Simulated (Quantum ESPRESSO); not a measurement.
## Electronic-structure run of SnS (part 1 of 2)

SnS (4 atoms in the cell), computed with Kohn-Sham DFT of a periodic cell, PBE, PseudoDojo 0.4.1 SR PBE standard, no spin polarisation (Quantum ESPRESSO 7.5).

The structure derives from an entry of the Crystallography Open Database.

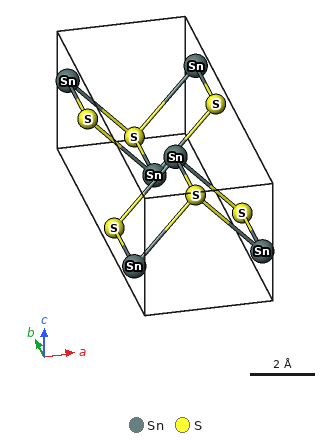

Fig. 1: The structure (ball-and-stick view of the cell 2 times as large as that of the calculation, set on its symmetry axes, seen at an oblique angle). Near neighbours in the crystal (not all of them lie inside the picture): Sn has 5 S at 2.63 to 2.96 Å; S has 5 Sn at 2.63 to 2.96 Å.

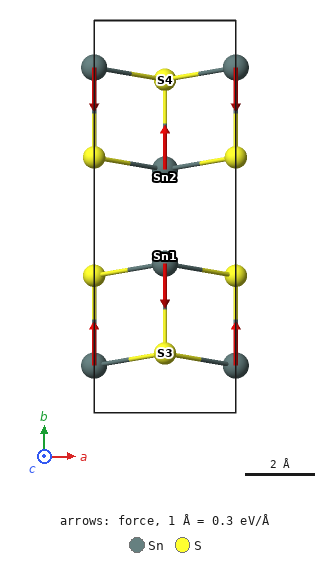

Fig. 2: Forces on the atoms as red arrows (ball-and-stick view of the cell 2 times as large as that of the calculation, set on its symmetry axes, along the c axis; atoms are numbered from 1 in the order of the input); the smallest are left out. The largest act on Sn1, Sn2 (0.40 eV/Å). The geometry is not a stationary point of this energy.

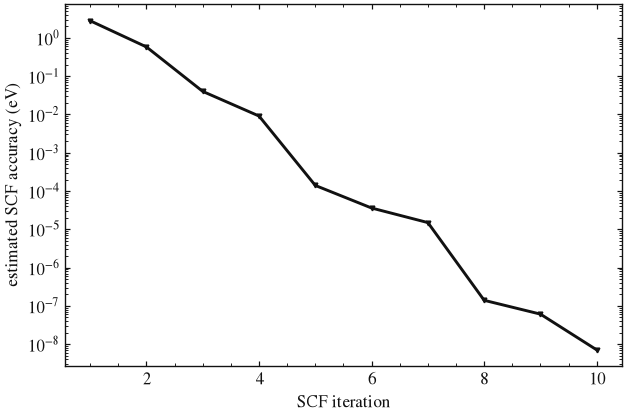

Fig. 3: Convergence of the self-consistent field: estimated SCF accuracy against the iteration. The field takes 10 iterations in all.

The input that produced these results follows, with the program's output.

### Input file
```
&CONTROL
  calculation = 'scf'
  prefix = 'pwscf'
  outdir = './tmp'
  pseudo_dir = './pseudo'
  tprnfor = .true.
  tstress = .true.
  disk_io = 'low'
/
&SYSTEM
  ibrav = 0
  A = 6.10320211
  nat = 4
  ntyp = 2
  ecutwfc = 72
  nbnd = 28
  occupations = 'smearing'
  smearing = 'fd'
  degauss = 0.00367493
/
&ELECTRONS
  conv_thr = 8d-10
  electron_maxstep = 120
  mixing_beta = 0.5
/
ATOMIC_SPECIES
Sn   118.7100 Sn.upf
S     32.0600 S.upf
CELL_PARAMETERS alat
   0.3398216154   -0.9404899095    0.0000000000
   0.3398216154    0.9404899095    0.0000000000
   0.0000000000    0.0000000000    0.6843948348
ATOMIC_POSITIONS alat
Sn     0.3398216154    0.7147723312    0.5132961261
Sn     0.3398216154   -0.7147723312    0.1710987087
S      0.3398216154    0.2840279527    0.5132961261
S      0.3398216154   -0.2840279527    0.1710987087
K_POINTS automatic
7 7 7 0 0 0
```

### File bands.in
```
&CONTROL
  calculation = 'bands'
  prefix = 'pwscf'
  outdir = './tmp'
  pseudo_dir = './pseudo'
  disk_io = 'low'
  verbosity = 'high'
/
&SYSTEM
  ibrav = 0
  A = 6.10320211
  nat = 4
  ntyp = 2
  ecutwfc = 72
  nbnd = 28
  occupations = 'smearing'
  smearing = 'fd'
  degauss = 0.00367493
/
&ELECTRONS
  conv_thr = 1d-08
  electron_maxstep = 120
  mixing_beta = 0.5
  diago_full_acc = .true.
/
ATOMIC_SPECIES
Sn   118.7100 Sn.upf
S     32.0600 S.upf
CELL_PARAMETERS alat
   0.3398216154   -0.9404899095    0.0000000000
   0.3398216154    0.9404899095    0.0000000000
   0.0000000000    0.0000000000    0.6843948348
ATOMIC_POSITIONS alat
Sn     0.3398216154    0.7147723312    0.5132961261
Sn     0.3398216154   -0.7147723312    0.1710987087
S      0.3398216154    0.2840279527    0.5132961261
S      0.3398216154   -0.2840279527    0.1710987087
K_POINTS crystal
60
 0.0000000000  0.0000000000  0.0000000000 1
 0.0471064610  0.0471064610  0.0000000000 1
 0.0942129219  0.0942129219  0.0000000000 1
 0.1413193829  0.1413193829  0.0000000000 1
 0.1884258439  0.1884258439  0.0000000000 1
 0.2355323048  0.2355323048  0.0000000000 1
 0.2826387658  0.2826387658  0.0000000000 1
 0.0000000000  0.5000000000  0.0000000000 1
 0.0000000000  0.5000000000  0.1000000000 1
 0.0000000000  0.5000000000  0.2000000000 1
 0.0000000000  0.5000000000  0.3000000000 1
 0.0000000000  0.5000000000  0.4000000000 1
 0.0000000000  0.5000000000  0.5000000000 1
 0.2826387658  0.2826387658  0.5000000000 1
 0.2355323048  0.2355323048  0.5000000000 1
 0.1884258439  0.1884258439  0.5000000000 1
 0.1413193829  0.1413193829  0.5000000000 1
 0.0942129219  0.0942129219  0.5000000000 1
 0.0471064610  0.0471064610  0.5000000000 1
 0.0000000000  0.0000000000  0.5000000000 1
 0.0000000000  0.0000000000  0.4166666667 1
 0.0000000000  0.0000000000  0.3333333333 1
 0.0000000000  0.0000000000  0.2500000000 1
 0.0000000000  0.0000000000  0.1666666667 1
 0.0000000000  0.0000000000  0.0833333333 1
 0.0000000000  0.0000000000  0.0000000000 1
-0.1250000000  0.1250000000  0.0000000000 1
-0.2500000000  0.2500000000  0.0000000000 1
-0.3750000000  0.3750000000  0.0000000000 1
-0.5000000000  0.5000000000  0.0000000000 1
-0.4565277532  0.5434722468  0.0000000000 1
-0.4130555063  0.5869444937  0.0000000000 1
-0.3695832595  0.6304167405  0.0000000000 1
-0.3261110126  0.6738889874  0.0000000000 1
-0.2826387658  0.7173612342  0.0000000000 1
-0.2826387658  0.7173612342  0.0833333333 1
-0.2826387658  0.7173612342  0.1666666667 1
-0.2826387658  0.7173612342  0.2500000000 1
-0.2826387658  0.7173612342  0.3333333333 1
-0.2826387658  0.7173612342  0.4166666667 1
-0.2826387658  0.7173612342  0.5000000000 1
-0.3188656382  0.6811343618  0.5000000000 1
-0.3550925105  0.6449074895  0.5000000000 1
-0.3913193829  0.6086806171  0.5000000000 1
-0.4275462553  0.5724537447  0.5000000000 1
-0.4637731276  0.5362268724  0.5000000000 1
-0.5000000000  0.5000000000  0.5000000000 1
-0.5000000000  0.5000000000  0.4285714286 1
-0.5000000000  0.5000000000  0.3571428571 1
-0.5000000000  0.5000000000  0.2857142857 1
-0.5000000000  0.5000000000  0.2142857143 1
-0.5000000000  0.5000000000  0.1428571429 1
-0.5000000000  0.5000000000  0.0714285714 1
-0.5000000000  0.5000000000  0.0000000000 1
 0.0000000000  0.0000000000  0.5000000000 1
-0.1000000000  0.1000000000  0.5000000000 1
-0.2000000000  0.2000000000  0.5000000000 1
-0.3000000000  0.3000000000  0.5000000000 1
-0.4000000000  0.4000000000  0.5000000000 1
-0.5000000000  0.5000000000  0.5000000000 1
```

Run as:
```bash
OMP_NUM_THREADS=1 pw.x -in pw.in > pw.out
OMP_NUM_THREADS=1 pw.x -in bands.in > bands.out
```

### Log
```
This program is part of the open-source Quantum ESPRESSO suite
     for quantum simulation of materials; please cite
         "P. Giannozzi et al., J. Phys.:Condens. Matter 21 395502 (2009);
         "P. Giannozzi et al., J. Phys.:Condens. Matter 29 465901 (2017);
         "P. Giannozzi et al., J. Chem. Phys. 152 154105 (2020);
          URL
     in publications or presentations arising from this work. More details at

     Message from routine setup:
     using ibrav=0 with symmetry is DISCOURAGED, use correct ibrav instead

     G-vector sticks info
     --------------------
     sticks:   dense  smooth     PW     G-vecs:    dense   smooth      PW
     Sum        1955    1955    573                55369    55369    8991

     Using Slab Decomposition

     bravais-lattice index     =            0
     lattice parameter (alat)  =      11.5334  a.u.
     unit-cell volume          =     671.1378 (a.u.)^3
     number of atoms/cell      =            4
     number of atomic types    =            2
     number of electrons       =        40.00
     number of Kohn-Sham states=           28
     kinetic-energy cutoff     =      72.0000  Ry
     charge density cutoff     =     288.0000  Ry
     scf convergence threshold =      8.0E-10
     mixing beta               =       0.5000
     number of iterations used =            8  plain     mixing
     Exchange-correlation= PBE
                           (   1   4   3   4   0   0   0)

     celldm(1)=  11.533380  celldm(2)=   0.000000  celldm(3)=   0.000000
     celldm(4)=   0.000000  celldm(5)=   0.000000  celldm(6)=   0.000000

     crystal axes: (cart. coord. in units of alat)
               a(1) = (   0.339822  -0.940490   0.000000 )
               a(2) = (   0.339822   0.940490   0.000000 )
               a(3) = (   0.000000   0.000000   0.684395 )

     reciprocal axes: (cart. coord. in units 2 pi/alat)
               b(1) = (  1.471360 -0.531638  0.000000 )
               b(2) = (  1.471360  0.531638 -0.000000 )
               b(3) = ( -0.000000  0.000000  1.461145 )

     PseudoPot. # 1 for Sn read from file:
     Sn.upf
     Pseudo is Norm-conserving + core correction, Zval = 14.0
     Generated using ONCVPSP code by D. R. Hamann
     Using radial grid of 1628 points,  6 beta functions with:
                l(1) =   0
                l(2) =   0
                l(3) =   1
                l(4) =   1
                l(5) =   2
                l(6) =   2

     PseudoPot. # 2 for S  read from file:
     S.upf
     Pseudo is Norm-conserving + core correction, Zval =  6.0
     Generated using ONCVPSP code by D. R. Hamann
     Using radial grid of 1146 points,  6 beta functions with:
                l(1) =   0
                l(2) =   0
                l(3) =   1
                l(4) =   1
                l(5) =   2
                l(6) =   2

     atomic species   valence    mass     pseudopotential
     Sn               14.00   118.71000     Sn( 1.00)
     S                 6.00    32.06000     S ( 1.00)

      8 Sym. Ops., with inversion, found ( 4 have fractional translation)

   Cartesian axes

     site n.     atom                  positions (alat units)
         1        Sn     tau(   1) = (   0.3398216   0.7147723   0.5132961  )
         2        Sn     tau(   2) = (   0.3398216  -0.7147723   0.1710987  )
         3        S      tau(   3) = (   0.3398216   0.2840280   0.5132961  )
         4        S      tau(   4) = (   0.3398216  -0.2840280   0.1710987  )

     number of k points=    64  Fermi-Dirac smearing, width (Ry)=  0.0037
                       cart. coord. in units 2pi/alat
        k(    1) = (   0.0000000   0.0000000   0.0000000), wk =   0.0058309
        k(    2) = (   0.0000000   0.0000000   0.2087350), wk =   0.0116618
        k(    3) = (   0.0000000   0.0000000   0.4174700), wk =   0.0116618
        k(    4) = (   0.0000000   0.0000000   0.6262049), wk =   0.0116618
        k(    5) = (   0.2101943   0.0759483   0.0000000), wk =   0.0233236
        k(    6) = (   0.2101943   0.0759483   0.2087350), wk =   0.0466472
        k(    7) = (   0.2101943   0.0759483   0.4174700), wk =   0.0466472
        k(    8) = (   0.2101943   0.0759483   0.6262049), wk =   0.0466472
        k(    9) = (   0.4203886   0.1518965   0.0000000), wk =   0.0233236
        k(   10) = (   0.4203886   0.1518965   0.2087350), wk =   0.0466472
        k(   11) = (   0.4203886   0.1518965   0.4174700), wk =   0.0466472
        k(   12) = (   0.4203886   0.1518965   0.6262049), wk =   0.0466472
        k(   13) = (   0.6305829   0.2278448   0.0000000), wk =   0.0233236
        k(   14) = (   0.6305829   0.2278448   0.2087350), wk =   0.0466472
        k(   15) = (   0.6305829   0.2278448   0.4174700), wk =   0.0466472
        k(   16) = (   0.6305829   0.2278448   0.6262049), wk =   0.0466472
        k(   17) = (   0.4203886   0.0000000   0.0000000), wk =   0.0116618
        k(   18) = (   0.4203886   0.0000000   0.2087350), wk =   0.0233236
        k(   19) = (   0.4203886   0.0000000   0.4174700), wk =   0.0233236
        k(   20) = (   0.4203886   0.0000000   0.6262049), wk =   0.0233236
        k(   21) = (   0.6305829   0.0759483   0.0000000), wk =   0.0233236
        k(   22) = (   0.6305829   0.0759483   0.2087350), wk =   0.0466472
        k(   23) = (   0.6305829   0.0759483   0.4174700), wk =   0.0466472
        k(   24) = (   0.6305829   0.0759483   0.6262049), wk =   0.0466472
        k(   25) = (   0.8407773   0.1518965   0.0000000), wk =   0.0233236
        k(   26) = (   0.8407773   0.1518965   0.2087350), wk =   0.0466472
        k(   27) = (   0.8407773   0.1518965   0.4174700), wk =   0.0466472
        k(   28) = (   0.8407773   0.1518965   0.6262049), wk =   0.0466472
        k(   29) = (  -0.4203886  -0.3037930   0.0000000), wk =   0.0233236
        k(   30) = (  -0.4203886  -0.3037930   0.2087350), wk =   0.0466472
        k(   31) = (  -0.4203886  -0.3037930   0.4174700), wk =   0.0466472
        k(   32) = (  -0.4203886  -0.3037930   0.6262049), wk =   0.0466472
        k(   33) = (  -0.2101943  -0.2278448   0.0000000), wk =   0.0233236
        k(   34) = (  -0.2101943  -0.2278448   0.2087350), wk =   0.0466472
        k(   35) = (  -0.2101943  -0.2278448   0.4174700), wk =   0.0466472
        k(   36) = (  -0.2101943  -0.2278448   0.6262049), wk =   0.0466472
        k(   37) = (  -0.0000000  -0.1518965   0.0000000), wk =   0.0116618
        k(   38) = (  -0.0000000  -0.1518965   0.2087350), wk =   0.0233236
        k(   39) = (  -0.0000000  -0.1518965   0.4174700), wk =   0.0233236
        k(   40) = (  -0.0000000  -0.1518965   0.6262049), wk =   0.0233236
        k(   41) = (   0.8407773   0.0000000   0.0000000), wk =   0.0116618
        k(   42) = (   0.8407773   0.0000000   0.2087350), wk =   0.0233236
        k(   43) = (   0.8407773   0.0000000   0.4174700), wk =   0.0233236
        k(   44) = (   0.8407773   0.0000000   0.6262049), wk =   0.0233236
        k(   45) = (   1.0509716   0.0759483   0.0000000), wk =   0.0233236
        k(   46) = (   1.0509716   0.0759483   0.2087350), wk =   0.0466472
        k(   47) = (   1.0509716   0.0759483   0.4174700), wk =   0.0466472
        k(   48) = (   1.0509716   0.0759483   0.6262049), wk =   0.0466472
        k(   49) = (  -0.2101943  -0.3797413   0.0000000), wk =   0.0233236
        k(   50) = (  -0.2101943  -0.3797413   0.2087350), wk =   0.0466472
        k(   51) = (  -0.2101943  -0.3797413   0.4174700), wk =   0.0466472
        k(   52) = (  -0.2101943  -0.3797413   0.6262049), wk =   0.0466472
        k(   53) = (   0.0000000  -0.3037930   0.0000000), wk =   0.0116618
        k(   54) = (   0.0000000  -0.3037930   0.2087350), wk =   0.0233236
        k(   55) = (   0.0000000  -0.3037930   0.4174700), wk =   0.0233236
        k(   56) = (   0.0000000  -0.3037930   0.6262049), wk =   0.0233236
        k(   57) = (   1.2611659   0.0000000   0.0000000), wk =   0.0116618
        k(   58) = (   1.2611659   0.0000000   0.2087350), wk =   0.0233236
        k(   59) = (   1.2611659   0.0000000   0.4174700), wk =   0.0233236
        k(   60) = (   1.2611659   0.0000000   0.6262049), wk =   0.0233236
        k(   61) = (  -0.0000000  -0.4556896   0.0000000), wk =   0.0116618
        k(   62) = (  -0.0000000  -0.4556896   0.2087350), wk =   0.0233236
        k(   63) = (  -0.0000000  -0.4556896   0.4174700), wk =   0.0233236
        k(   64) = (  -0.0000000  -0.4556896   0.6262049), wk =   0.0233236

     Dense  grid:    55369 G-vectors     FFT dimensions: (  64,  64,  48)

     Initial potential from superposition of free atoms

     starting charge      39.9969, renormalised to      40.0000
     Starting wfcs are   26 randomized atomic wfcs +    2 random wfcs

     Self-consistent Calculation

     iteration #  1     ecut=    72.00 Ry     beta= 0.50
     Davidson diagonalization with overlap
     ethr =  1.00E-02,  avg # of iterations =  4.0

     Threshold (ethr) on eigenvalues was too large:
     Diagonalizing with lowered threshold

     Davidson diagonalization with overlap
     ethr =  5.27E-04,  avg # of iterations =  1.6

     total energy              =    -359.43891809 Ry
     estimated scf accuracy    <       0.20643240 Ry

     iteration #  2     ecut=    72.00 Ry     beta= 0.50
     Davidson diagonalization with overlap
     ethr =  5.16E-04,  avg # of iterations =  2.0

     total energy              =    -359.49269384 Ry
     estimated scf accuracy    <       0.04267035 Ry

     iteration #  3     ecut=    72.00 Ry     beta= 0.50
     Davidson diagonalization with overlap
     ethr =  1.07E-04,  avg # of iterations =  2.9

     total energy              =    -359.50105845 Ry
     estimated scf accuracy    <       0.00293518 Ry

     iteration #  4     ecut=    72.00 Ry     beta= 0.50
     Davidson diagonalization with overlap
     ethr =  7.34E-06,  avg # of iterations =  6.2

     total energy              =    -359.50151225 Ry
     estimated scf accuracy    <       0.00067220 Ry

     iteration #  5     ecut=    72.00 Ry     beta= 0.50
     Davidson diagonalization with overlap
     ethr =  1.68E-06,  avg # of iterations =  2.5

     total energy              =    -359.50157731 Ry
     estimated scf accuracy    <       0.00001012 Ry

     iteration #  6     ecut=    72.00 Ry     beta= 0.50
     Davidson diagonalization with overlap
     ethr =  2.53E-08,  avg # of iterations =  3.3

     total energy              =    -359.50158103 Ry
     estimated scf accuracy    <       0.00000265 Ry

     iteration #  7     ecut=    72.00 Ry     beta= 0.50
     Davidson diagonalization with overlap
     ethr =  6.62E-09,  avg # of iterations =  2.0

     total energy              =    -359.50158154 Ry
     estimated scf accuracy    <       0.00000109 Ry

     iteration #  8     ecut=    72.00 Ry     beta= 0.50
     Davidson diagonalization with overlap
     ethr =  2.72E-09,  avg # of iterations =  2.0

     total energy              =    -359.50158174 Ry
     estimated scf accuracy    <       0.00000001 Ry

     iteration #  9     ecut=    72.00 Ry     beta= 0.50
     Davidson diagonalization with overlap
     ethr =  3.74E-11,  avg # of iterations =  4.0

     total energy              =    -359.50158175 Ry
     estimated scf accuracy    <          4.5E-09 Ry

     iteration # 10     ecut=    72.00 Ry     beta= 0.50
     Davidson diagonalization with overlap
     ethr =  1.12E-11,  avg # of iterations =  2.0

     End of self-consistent calculation

          k = 0.0000 0.0000 0.0000 (  6931 PWs)   bands (ev):

   -13.3102 -13.3102 -13.2963 -13.2840 -13.2785 -13.2764 -13.2547 -13.2523
   -13.2473 -13.2112  -5.3964  -3.7164   2.1652   2.4275   3.5685   4.5643
     4.9956   5.8345   6.3098   7.4728  11.8690  11.9125  12.0770  12.3887
    13.1476  13.7379  13.7605  14.3728

          k = 0.0000 0.0000 0.2087 (  6919 PWs)   bands (ev):

   -13.3087 -13.3062 -13.2966 -13.2862 -13.2816 -13.2720 -13.2529 -13.2529
   -13.2465 -13.2148  -5.2880  -3.7327   1.7756   2.3607   3.4263   4.8903
     5.1333   5.9462   6.5451   7.3341  11.3102  11.3787  12.0694  12.3791
    12.6953  12.8989  13.8334  15.0734

          k = 0.0000 0.0000 0.4175 (  6963 PWs)   bands (ev):

   -13.3054 -13.3027 -13.2907 -13.2890 -13.2877 -13.2618 -13.2559 -13.2495
   -13.2453 -13.2242  -4.9824  -3.8345   1.1971   1.9058   3.5671   5.2227
     5.5151   6.2046   7.0610   7.1398  10.2864  10.4309  10.5899  11.4917
    12.8885  13.3002  14.3500  16.1572

          k = 0.0000 0.0000 0.6262 (  6958 PWs)   bands (ev):

   -13.3030 -13.3024 -13.2936 -13.2926 -13.2752 -13.2633 -13.2491 -13.2466
   -13.2451 -13.2361  -4.5475  -4.1149   1.0039   1.3068   4.1393   4.8471
     6.0149   6.3236   7.4479   7.5712   9.4329   9.4532   9.9317  10.3562
    13.1882  13.2623  16.3940  17.3541

          k = 0.2102 0.0759 0.0000 (  6939 PWs)   bands (ev):

   -13.3084 -13.3077 -13.2957 -13.2857 -13.2794 -13.2727 -13.2577 -13.2523
   -13.2462 -13.2121  -5.2770  -3.7374   1.6335   2.4030   3.4379   4.7311
     5.2413   6.3687   6.4333   7.4450  10.6025  11.7623  12.1590  12.5458
    12.6531  13.0925  14.1466  14.6860

          k = 0.2102 0.0759 0.2087 (  6917 PWs)   bands (ev):

   -13.3061 -13.3044 -13.2957 -13.2889 -13.2828 -13.2680 -13.2562 -13.2525
   -13.2459 -13.2154  -5.1718  -3.7473   1.5194   2.2535   3.5127   4.3336
     5.6817   5.9270   7.0392   7.3883  10.3421  10.8265  11.7883  12.3034
    12.8877  13.4995  14.0317  15.3262

          k = 0.2102 0.0759 0.4175 (  6933 PWs)   bands (ev):

   -13.3029 -13.3004 -13.2946 -13.2898 -13.2875 -13.2605 -13.2543 -13.2519
   -13.2454 -13.2236  -4.8774  -3.8271   1.2246   1.8442   3.7778   4.3419
     5.5409   6.0967   7.0417   7.3700   9.6709  10.1121  11.5575  11.9596
    12.6270  13.3923  14.9588  16.0563

          k = 0.2102 0.0759 0.6262 (  6952 PWs)   bands (ev):

   -13.3013 -13.3005 -13.2960 -13.2947 -13.2750 -13.2641 -13.2496 -13.2485
   -13.2434 -13.2338  -4.4660  -4.0703   1.0979   1.3574   4.2620   4.5951
     5.5985   5.8428   6.6304   7.0226   9.7064  10.2195  10.9146  11.3088
    12.8848  13.1987  16.4058  16.8536

          k = 0.4204 0.1519 0.0000 (  6936 PWs)   bands (ev):

   -13.3045 -13.3019 -13.2949 -13.2895 -13.2806 -13.2662 -13.2614 -13.2526
   -13.2449 -13.2144  -4.9466  -3.8291   0.8208   1.7983   3.9442   5.2006
     5.7473   6.4761   7.1748   7.4332   9.5227  10.4763  11.1359  11.6137
    12.1712  13.3762  14.6300  15.3859

          k = 0.4204 0.1519 0.2087 (  6926 PWs)   bands (ev):
```

Timing: the PBE band structure behind this (4 atoms in its input) took 5 min of wall time on one thread of Arm Neoverse V2. The host was shared with other jobs.
